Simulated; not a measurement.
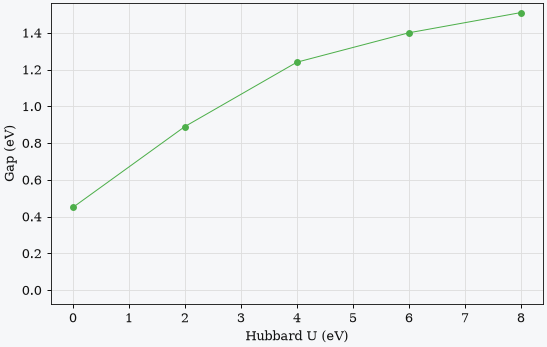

Band gap on the k mesh against U.

System: PtS, space group P4_2/mmc (No. 131), 4 atoms in the cell; a = 3.494 Å, c = 6.116 Å (tetragonal axes). A Hubbard U on Pt d is varied. Method: PBEsol, all-electron LAPW, no spin polarisation, no spin-orbit coupling, 8×8×5 k mesh in the self-consistent step.

Q: What does U do to the gap?

A: The gap goes from 0.45 eV at U = 0 eV to 1.51 eV at U = 8 eV. For each eV of U it grows by 0.22 eV at first and by 0.06 eV at the end.

| U (eV) | gap (eV) |
| --- | --- |
| 0 | 0.45 |
| 2 | 0.89 |
| 4 | 1.24 |
| 6 | 1.40 |
| 8 | 1.51 |

An odd mesh through Γ misses points on the zone boundary, where band edges often lie. Spin-orbit coupling is left out, which matters for Pt. The cell comes from a database of computed structures, and whether it is the stable form of this composition wasn't checked. U is the effective U less J, on atomic orbitals that reach past the spheres. LDA, GGA and most meta-GGA functionals understate gaps. The size of a U depends on the program's projectors, so values don't carry over to other programs.

Cost: 5 timed runs behind this (inputs of 4 atoms) took 53 to 75 s of wall time each (median 73 s), on 2 threads of Intel Xeon at 2.5 GHz (Skylake/Cascade Lake). Launch command: `dft run input.yaml --threads 2 --pin off --max-ram 8192MiB --backend cpu --events-out ev --progress --plain --runs-dir out`. The hosts were shared with other jobs. The program was a development build.
